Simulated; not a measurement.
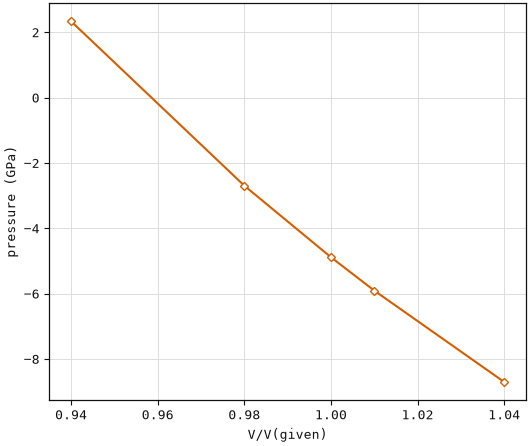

Plotted: pressure against V/V(given).

Method: periodic Kohn-Sham DFT of a crystal at fixed atoms, scaled to the stated factor times the given cell; pressure positive in compression. Level: LDA.

### For which of these solids was it computed?
A. Mg, Fm-3m (No. 225), 22.6 Å³/atom
B. Ti, Fm-3m (No. 225), 16.7 Å³/atom
C. Cs, Im-3m (No. 229), 110.4 Å³/atom

B, Ti: pressure from −8.7 GPa to 2.3 GPa. The others give: Cs, pressure from −0.357 GPa to −0.173 GPa; Mg, pressure from −3.051 GPa to 0.172 GPa.

For Cs, limits of the calculation: PAW files made with PBE; no spin-orbit coupling on heavy atoms; the volumes run don't bracket the minimum of the energy, so any equilibrium value is extrapolated.

For Ti, limits of the calculation: PAW files made with PBE.

Cost: 17 timed runs behind this took 1.6 to 4.9 s of wall time each (median 3.4 s), on one thread of Arm Neoverse V1 or Arm Neoverse V2. The hosts were shared, so the times are rough. The program was a development build.
